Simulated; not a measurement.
## Two runs on Li$_{3}$ClO

System: Li$_{3}$ClO (Cm, 5 atoms in the cell).
Method of run 1: DFT PBEsol, scalar-relativistic, plane waves, PAW, no spin polarisation.

The structure derives from a Materials Project entry. Text and figures count atoms from 1; the logs count them from 0 in places.

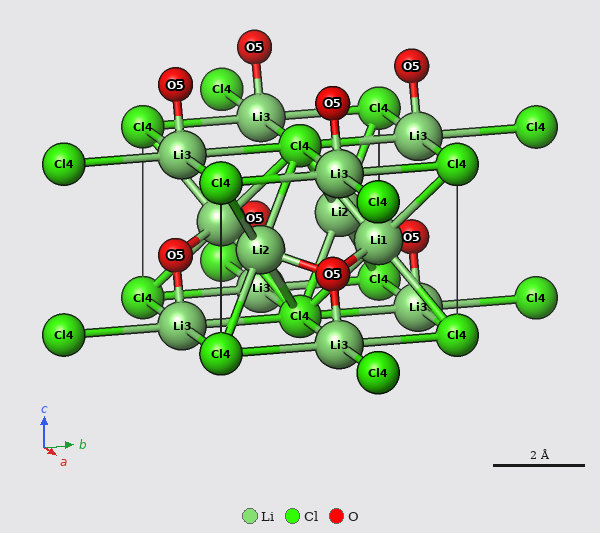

Fig. 1: The structure (ball-and-stick view of the cell 2 times as large as that of the calculation, set on its symmetry axes, seen slightly off an axis; bonded neighbours outside the cell are drawn too; atoms are numbered from 1 in the order of the input).

**Input, run 1**
```yaml
crystal:
  lattice:
    - [3.908337, 0.0, 0.0]
    - [0.0, 3.908337, 0.0]
    - [0.0, 0.0, 3.908337]
  atoms:
    - { symbol: Li, position: [0.0, 0.5, 0.5] }
    - { symbol: Li, position: [0.5, 0.0, 0.5] }
    - { symbol: Li, position: [0.5, 0.5, 0.0] }
    - { symbol: Cl, position: [0.0, 0.0, 0.0] }
    - { symbol: O, position: [0.4185847967, 0.4185847967, 0.3848615153] }
basis:
  ecutwfc: 420
kpoints:
  mp_grid: { grid: [6, 6, 6] }
hamiltonian:
  xc: pbesol
scf:
  occupations: { method: gaussian, width: 0.05 }
output:
  forces: true
  stress: true
  eigenvalues: true
```

Hardware: 1 thread of an Arm (aarch64) CPU, shared host.

**Output, shortened to warnings, some set-up lines, iterations and results (run 1)**
```
Basis set: ecut = 420 eV, 1189 PW (Γ), exchange–correlation on 54×54×54 points (8 copies of the dense FFT grid, shifted against one another)
Symmetry: 2 space group operations
k-points: 68 of 216 (time reversal used)
Initial density: superposition of atomic densities (neutral atoms: chi_scale 0, normalization atom), corrected by the library's trained network
[...]
SCF iter   1: F=—  HF=-2235.948556 eV  |F-HF|=—  |Δ(HF+E_count)|=         —  Δρ=8.63e-3  dr2=4.07e-2  ethr=1.77e-3  ⟨swp⟩=5.8  Hψ=5928  notcnv=0
SCF iter   2: F=—  HF=-2235.937981 eV  |F-HF|=—  |Δ(HF+E_count)|=   1.06e-2  Δρ=3.33e-3  dr2=5.04e-3  ethr=1.85e-4  ⟨swp⟩=2.0  Hψ=2358  notcnv=0  defer=68
SCF iter   3: F=—  HF=-2235.936819 eV  |F-HF|=—  |Δ(HF+E_count)|=   1.16e-3  Δρ=1.07e-3  dr2=6.19e-4  ethr=2.29e-5  ⟨swp⟩=2.0  Hψ=1432  notcnv=0
SCF iter   4: F=—  HF=-2235.936800 eV  |F-HF|=—  |Δ(HF+E_count)|=   1.98e-5  Δρ=3.82e-4  dr2=8.45e-5  ethr=2.81e-6  ⟨swp⟩=2.0  Hψ=1768  notcnv=0
SCF iter   5: F=—  HF=-2235.936883 eV  |F-HF|=—  |Δ(HF+E_count)|=   8.32e-5  Δρ=7.10e-5  dr2=2.91e-6  ethr=3.84e-7  ⟨swp⟩=3.0  Hψ=1901  notcnv=0
SCF iter   6: F=-2235.936885 eV  HF=-2235.936885 eV  |F-HF|=4.98e-8  |Δ(HF+E_count)|=   1.81e-6  Δρ=8.99e-6  dr2=4.82e-8  ethr=4.55e-10  ⟨swp⟩=2.8  Hψ=3999  notcnv=0
SCF 1 converged in 6 iterations: F = -2235.936885 eV  dr2 = 4.82e-8
SCF converged after 6 iterations
Free energy (F): -2235.936885 eV
Harris-Foulkes:  -2235.936885 eV  (|F-HF|=4.98e-8)
Internal energy: -2235.936885 eV  (E = F + TS)
E sigma→0 (E₀):  -2235.936885 eV
Fermi energy:    5.037288 eV
--- Per-component energies (eV) ---
  E_band       = -272.315655
  E_kinetic    = 406.823013
  E_local      = -971.347980  (includes V_loc(G=0)·N_el)
  E_nonlocal   = -21.156988
  E_hartree    = 320.753407
  E_xc         = -213.329656
  E_vxc        = -259.724509  (∫ρ·V_xc dr)
  E_paw        = -853.288325  (= ΣΔE_a)
  E_vpaw       = -68.419284  (= ΣTr[D̂ρ^β])
  E_aug_tail   = 0.002557  (compensation charges beyond the density's cutoff)
  E_ewald      = -904.506633
  E_core_change = 0.113720  (= ΣΔE_core)
  E_smearing   = -0.000000  (= −TS)
  E_closure    = 0.000000  (closes the sum)
  Σ components = -2235.936885   (vs F -2235.936885, Δ=0.00e0)
--- Forces (eV/Å), atoms counted from 1 ---
  atom   1  Li    -0.74996491    -0.13305132    -0.19026121
  atom   2  Li    -0.13305132    -0.74996491    -0.19026121
  atom   3  Li     0.27140639     0.27140639    -2.37468313
  atom   4  Cl    -0.75509383    -0.75509383    -0.99524571
  atom   5  O      1.36667629     1.36667629     3.75037855
  max |Σ_I F_I| component: 7.27e-5 eV/Å
--- Stress (GPa, compression-positive) ---
        2.352856      -0.427237      -2.462708
       -0.427237       2.352856      -2.462708
       -2.462708      -2.462708       8.029374
  P = ⅓ Tr σ = 4.2450 GPa (42.450 kbar)
```

The input of run 2 differs as follows (lines with − go, lines with + come):
```diff
-    - { symbol: O, position: [0.4185847967, 0.4185847967, 0.3848615153] }
+    - { symbol: O, position: [0.4592923983, 0.4592923983, 0.4424307576] }
```

What does this change do to the results?

With the same functional and potentials, run 2 lies 198.4 meV per atom lower. The gap on the mesh goes from 3.99 to 4.50 eV. The pressure goes from 4.25 to −0.81 GPa. The largest force goes from 4.219 to 2.144 eV/Å. The number of SCF iterations is the same.

**Output, shortened to warnings, some set-up lines, iterations and results (run 2)**
```
Basis set: ecut = 420 eV, 1189 PW (Γ), exchange–correlation on 54×54×54 points (8 copies of the dense FFT grid, shifted against one another)
Symmetry: 2 space group operations
k-points: 68 of 216 (time reversal used)
Initial density: superposition of atomic densities (neutral atoms: chi_scale 0, normalization atom), corrected by the library's trained network
[...]
SCF iter   1: F=—  HF=-2236.942819 eV  |F-HF|=—  |Δ(HF+E_count)|=         —  Δρ=8.99e-3  dr2=4.37e-2  ethr=1.77e-3  ⟨swp⟩=6.2  Hψ=5688  notcnv=0
SCF iter   2: F=—  HF=-2236.930455 eV  |F-HF|=—  |Δ(HF+E_count)|=   1.24e-2  Δρ=3.38e-3  dr2=5.17e-3  ethr=1.99e-4  ⟨swp⟩=2.0  Hψ=2437  notcnv=0  defer=66
SCF iter   3: F=—  HF=-2236.929156 eV  |F-HF|=—  |Δ(HF+E_count)|=   1.30e-3  Δρ=1.04e-3  dr2=6.66e-4  ethr=2.35e-5  ⟨swp⟩=2.0  Hψ=1464  notcnv=0
SCF iter   4: F=—  HF=-2236.929048 eV  |F-HF|=—  |Δ(HF+E_count)|=   1.08e-4  Δρ=3.18e-4  dr2=5.50e-5  ethr=3.03e-6  ⟨swp⟩=2.5  Hψ=1822  notcnv=0
SCF iter   5: F=—  HF=-2236.929025 eV  |F-HF|=—  |Δ(HF+E_count)|=   2.29e-5  Δρ=4.90e-5  dr2=1.96e-6  ethr=2.50e-7  ⟨swp⟩=2.0  Hψ=1768  notcnv=0
SCF iter   6: F=-2236.929026 eV  HF=-2236.929026 eV  |F-HF|=2.88e-8  |Δ(HF+E_count)|=   5.94e-7  Δρ=1.12e-5  dr2=6.20e-8  ethr=4.55e-10  ⟨swp⟩=3.0  Hψ=3931  notcnv=0
SCF 1 converged in 6 iterations: F = -2236.929026 eV  dr2 = 6.20e-8
SCF converged after 6 iterations
Free energy (F): -2236.929026 eV
Harris-Foulkes:  -2236.929026 eV  (|F-HF|=2.88e-8)
Internal energy: -2236.929026 eV  (E = F + TS)
E sigma→0 (E₀):  -2236.929026 eV
Fermi energy:    5.145818 eV
--- Per-component energies (eV) ---
  E_band       = -273.445852
  E_kinetic    = 404.423735
  E_local      = -944.735072  (includes V_loc(G=0)·N_el)
  E_nonlocal   = -21.773815
  E_hartree    = 307.971047
  E_xc         = -212.910125
  E_vxc        = -259.169676  (∫ρ·V_xc dr)
  E_paw        = -853.033972  (= ΣΔE_a)
  E_vpaw       = -68.131847  (= ΣTr[D̂ρ^β])
  E_aug_tail   = 0.002518  (compensation charges beyond the density's cutoff)
  E_ewald      = -916.987062
  E_core_change = 0.113720  (= ΣΔE_core)
  E_smearing   = -0.000000  (= −TS)
  E_closure    = -0.000000  (closes the sum)
  Σ components = -2236.929026   (vs F -2236.929026, Δ=0.00e0)
--- Forces (eV/Å), atoms counted from 1 ---
  atom   1  Li    -0.42352093    -0.13570807    -0.19212959
  atom   2  Li    -0.13570807    -0.42352093    -0.19212959
  atom   3  Li    -0.09566906    -0.09566906    -0.77651365
  atom   4  Cl    -0.33383058    -0.33383058    -0.46445252
  atom   5  O      0.98868630     0.98868630     1.62516121
  max |Σ_I F_I| component: 6.41e-5 eV/Å
--- Stress (GPa, compression-positive) ---
       -1.293300      -0.307010      -0.550571
       -0.307010      -1.293300      -0.550571
       -0.550571      -0.550571       0.154756
  P = ⅓ Tr σ = -0.8106 GPa (-8.106 kbar)
```

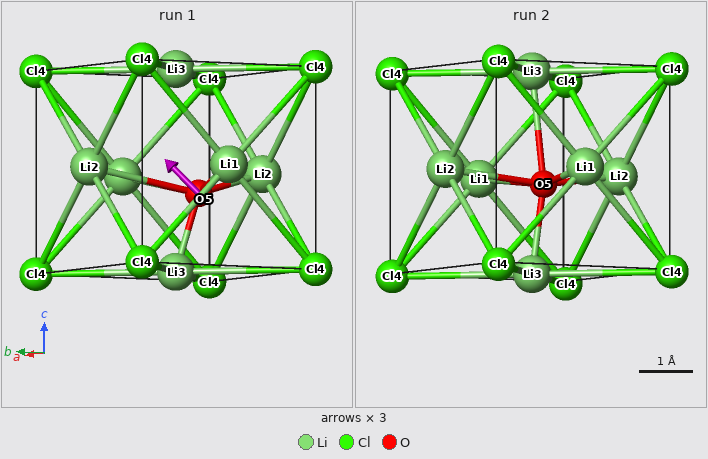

Fig. 2: The two input geometries at one scale (ball-and-stick view of the cell of the calculation, seen at an oblique angle). The pink arrows on the first give the shifts of the atoms relative to the cell, magnified 3 times. O5 moves most: 0.32 Å. Cl and Li stay in place. The cell stays as it was. Among the contacts that change: Li3–O5 2.446 → 2.191 Å, Li1–O5 2.338 → 2.131 Å.

**The two runs side by side**

```tsv
quantity	run 1	run 2
outcome	converged	converged
free energy per atom (eV)	−447.1874	−447.3858
gap on the mesh (eV)	3.99	4.50
pressure (GPa)	4.25	−0.81
largest force (eV/Å)	4.219	2.144
SCF iterations	6	6
irreducible k-points	68	68
plane waves at Γ	1189	1189
wall time (shared host)	11 s	11 s
```
